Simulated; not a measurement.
Structure data:

```cif
data_structure
_symmetry_space_group_name_H-M 'P 1'
_symmetry_Int_Tables_number 1
_cell_length_a 3.1497
_cell_length_b 8.4745
_cell_length_c 26.0240
_cell_angle_alpha 90.000
_cell_angle_beta 90.000
_cell_angle_gamma 90.000
_cell_volume 694.64
loop_
_atom_site_label
_atom_site_type_symbol
_atom_site_fract_x
_atom_site_fract_y
_atom_site_fract_z
_atom_site_occupancy
Al1 Al 0.50000 0.84064 0.28820 1
Al2 Al 0.50000 0.15936 0.28820 1
Ru1 Ru 0.50000 0.50000 0.28820 1
Al3 Al 0.00000 0.34064 0.34871 1
Al4 Al 0.00000 0.65936 0.34871 1
Ru2 Ru 0.00000 0.00000 0.34871 1
Al5 Al 0.50000 0.84064 0.40923 1
Al6 Al 0.50000 0.15936 0.40923 1
Ru3 Ru 0.50000 0.50000 0.40923 1
Al7 Al 0.00000 0.34064 0.46974 1
Al8 Al 0.00000 0.65936 0.46974 1
Ru4 Ru 0.00000 0.00000 0.46974 1
Al9 Al 0.50000 0.84064 0.53026 1
Al10 Al 0.50000 0.15936 0.53026 1
Ru5 Ru 0.50000 0.50000 0.53026 1
Al11 Al 0.00000 0.34064 0.59077 1
Al12 Al 0.00000 0.65936 0.59077 1
Ru6 Ru 0.00000 0.00000 0.59077 1
Al13 Al 0.50000 0.84064 0.65129 1
Al14 Al 0.50000 0.15936 0.65129 1
Ru7 Ru 0.50000 0.50000 0.65129 1
Al15 Al 0.00000 0.34064 0.71180 1
Al16 Al 0.00000 0.65936 0.71180 1
Ru8 Ru 0.00000 0.00000 0.71180 1
```

### Say what kind of structure these coordinates give.

Formula: Al₂Ru. Counting shared atoms by their share gives 16 Al, 8 Ru, or 24 atoms. Coordination numbers (contacts within bonding distance): Al 6 to 10 (mean 9.0) and Ru 6 to 10 (mean 9.0). Some metal-metal contacts may not be counted.

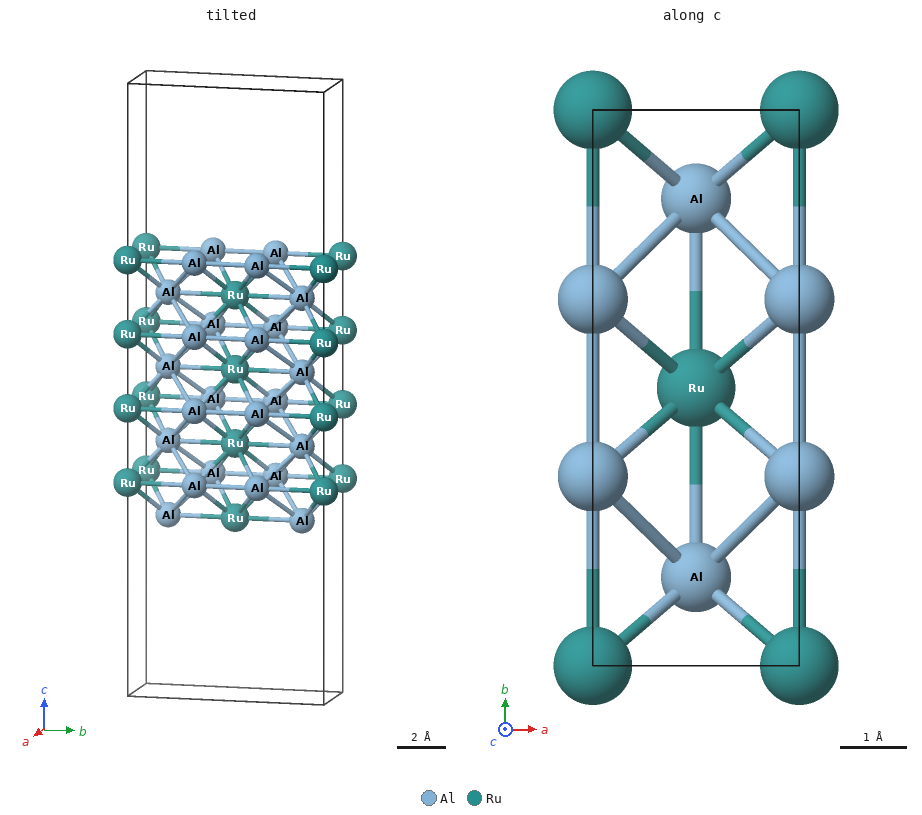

A ball-and-stick rendering, viewed slightly off an axis and along the c axis. The outline marks the simulation cell.

The initial geometry was a structure based on an entry of the Materials Project, from which, or from its relaxed cell, a slab was cut. Earlier steps of the study may have refined or changed the cell and positions. It was run through an electronic-structure code as a DFT input.

At this level of theory the cell isn't at rest (forces up to 1.5 eV/Å), so its distances can differ from those at equilibrium, the more so the softer the solid.

Cost: the PBE single point behind this (24 atoms in its input) took 2.8 min of wall time on 2 threads of Intel Xeon at 2.7 GHz, with a peak memory of 1.8 GiB. Launch command: `dft run input.yaml --threads 2 --pin off --max-ram 5120MiB --backend cpu --events-out ev --progress --plain --runs-dir out`. The host was shared with other jobs. The program was a development build.
